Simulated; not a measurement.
System: ScAs, space group Fm-3m, 2 atoms in the cell.

```
Sc As
1.0
     0.00000    2.74113    2.74113
     2.74113    0.00000    2.74113
     2.74113    2.74113    0.00000
Sc As
1 1
Cartesian
  0.0000 0.0000 0.0000
  2.7411 2.7411 2.7411
```

Computed with an electronic-structure code: DFT, PBEsol, all-electron LAPW, scalar-relativistic, no spin polarisation, 10×10×10 k mesh.

What does the calculation give for the electronic structure? The path is Γ–X–U–K–Γ–L–W–X.

A metal: 4 bands cross the Fermi level along this path. Bands cross the Fermi level on Γ–X, X–U, K–Γ, Γ–L and W–X, and not on U–K and L–W. The density of states at the Fermi level is about 0.25 per eV and cell (mean within 0.25 eV), or 0.13 per atom. By projected weight, the states within 0.3 eV of the Fermi level are Sc 3d (65 %) and As 4p (35 %).

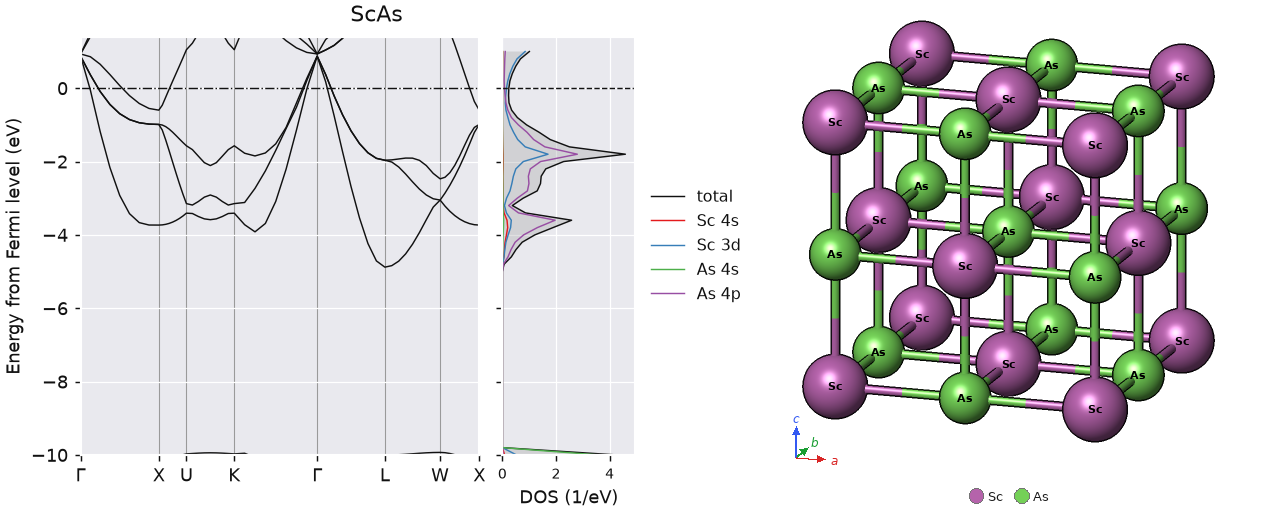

Band structure and density of states, beside the structure. Energies are counted from the Fermi level. The path runs straight from each named point to the next. The partial curves are projected on atomic shells.

Run time: the run behind this (2 atoms in its input) needed 10 s of wall time on one thread (processor not recorded). Launch command: `dft run input.yaml --threads 1 --pin off --max-ram 2048MiB --backend cpu --events-out ev --progress --plain --runs-dir out`. The program was a development build.
